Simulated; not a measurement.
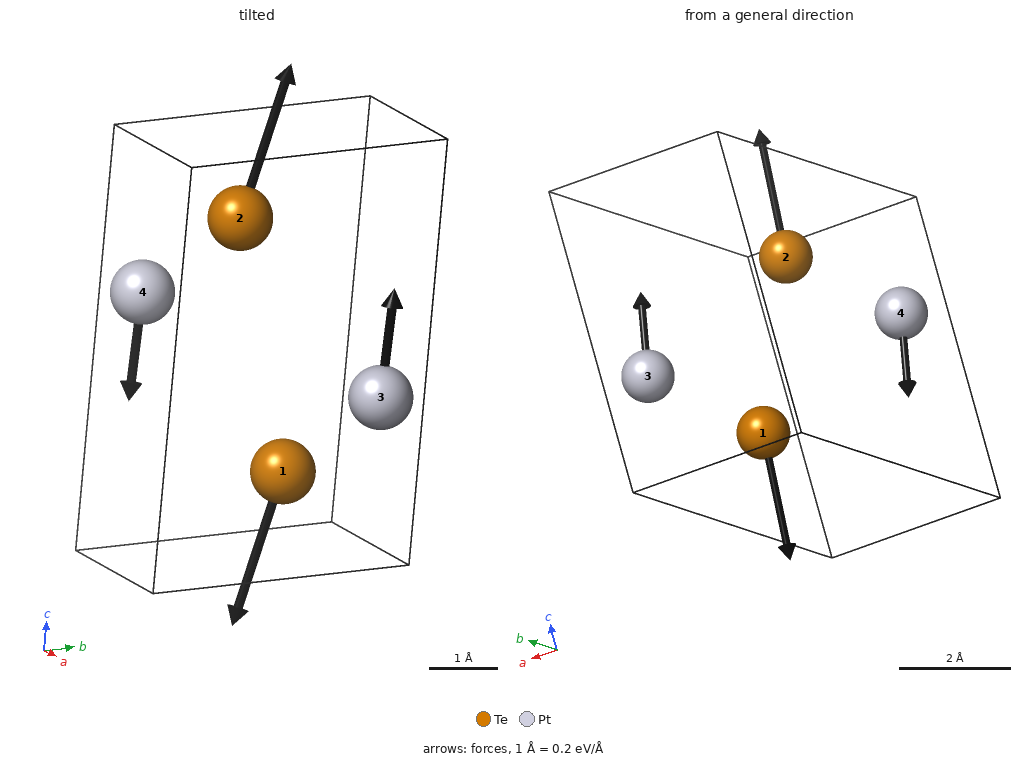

The figure gives a spheres-only picture of the atoms, viewed slightly off an axis and from a general direction. Lines trace the edges of the cell (the run's own, in a reduced setting). The arrows are the computed forces on the atoms.

System: TePt. Theory: DFT PBEsol, scalar-relativistic, plane waves, PAW. Numerical settings: plane-wave cutoff 420 eV, k-points about 0.16 Å⁻¹ apart, Gaussian smearing of 0.15 eV, no spin polarisation.

> Is the structure at rest?

No. The atoms still feel forces of up to about 0.39 eV/Å, far above a usual threshold of 0.01 to 0.03 eV/Å.

> Where does the largest force act?

Te1 and Te2, about 0.39 eV/Å.

> What is the average force on each element?

Mean magnitudes: about Te 0.39 eV/Å, Pt 0.24 eV/Å.

The cell started as a structure as deposited in the Crystallography Open Database. The cell was then strained or its atoms displaced on purpose. It was the input of a calculation with the program.

The PBEsol single point behind this (4 atoms in its input) took 2.2 min of wall time on one thread of Arm Neoverse N1, with a peak memory of 1.2 GiB. The host was shared, and the program was a development build.
